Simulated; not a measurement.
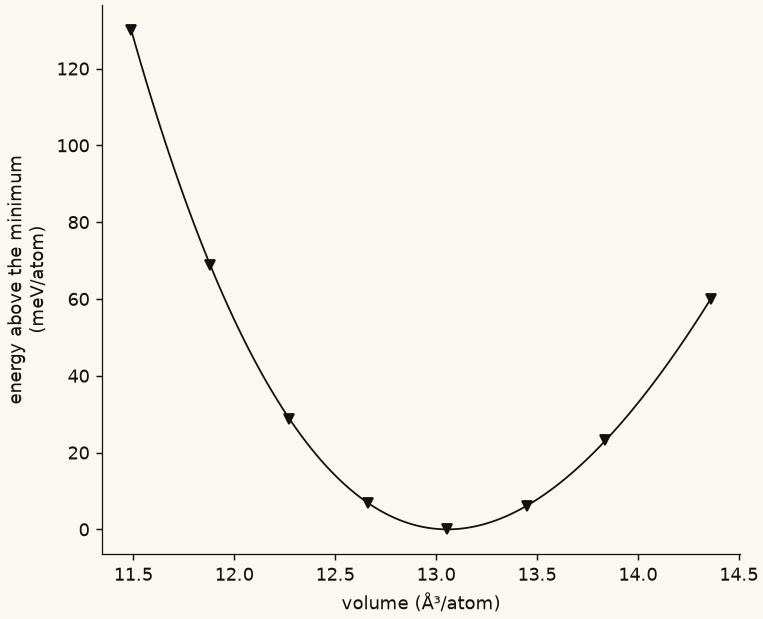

Plotted: energy above the minimum against volume for KNbO₃, space group Pm-3m (No. 221).

Starting cell:
```
K Nb O
1.0
     4.02650    0.00000    0.00000
     0.00000    4.02650    0.00000
     0.00000    0.00000    4.02650
K Nb O
1 1 3
Direct
  0.00000 0.00000 0.00000
  0.50000 0.50000 0.50000
  0.00000 0.50000 0.50000
  0.50000 0.00000 0.50000
  0.50000 0.50000 0.00000
```

Computed with an electronic-structure code: third-order Birch-Murnaghan fit to density functional energies at scaled volumes of the given relaxed cell, shape and atoms relaxed at each volume (as far as symmetry leaves them free); energies count from the fitted minimum; plane waves with PAW datasets, Γ-centred k mesh. Level: PBE, no spin polarisation.

- wave cutoff: 420 eV
- k mesh: 8×8×8
- occupations: Gaussian
- smearing width: 0.02 eV

From this curve and the settings, what does the calculation give for the pressure and gap on the k mesh at the same points?

The pressure falls from 29.87 GPa at volume 11.489 Å³/atom to −13.49 GPa at 14.362 Å³/atom, and changes sign near 13.06 Å³/atom. The gap on the k mesh stays open and runs from 1.782 eV at volume 11.489 Å³/atom to 1.334 eV at 14.362 Å³/atom.

```json
{"volume (Å³/atom)": "11.489", "pressure (GPa)": "29.87", "gap on the k mesh (eV)": "1.782"}
{"volume (Å³/atom)": "11.881", "pressure (GPa)": "20.45", "gap on the k mesh (eV)": "1.717"}
{"volume (Å³/atom)": "12.273", "pressure (GPa)": "12.48", "gap on the k mesh (eV)": "1.655"}
{"volume (Å³/atom)": "12.664", "pressure (GPa)": "5.72", "gap on the k mesh (eV)": "1.592"}
{"volume (Å³/atom)": "13.056", "pressure (GPa)": "-0.01", "gap on the k mesh (eV)": "1.531"}
{"volume (Å³/atom)": "13.448", "pressure (GPa)": "-4.87", "gap on the k mesh (eV)": "1.470"}
{"volume (Å³/atom)": "13.839", "pressure (GPa)": "-8.98", "gap on the k mesh (eV)": "1.411"}
{"volume (Å³/atom)": "14.362", "pressure (GPa)": "-13.49", "gap on the k mesh (eV)": "1.334"}
```

Wall time of the runs with 5 atoms in the input, where recorded: PBE single point (7 runs), 3 to 4.8 s each; PBE cell relaxation, 16 s. They ran on one thread of Arm Neoverse V1. Launch command: `dft run input.yaml --threads 1 --pin off --max-ram 2560MiB --backend cpu --events-out ev --progress --plain --runs-dir out`. This isn't a like-for-like benchmark. The hosts were shared, so the times are rough. The program was a development build.
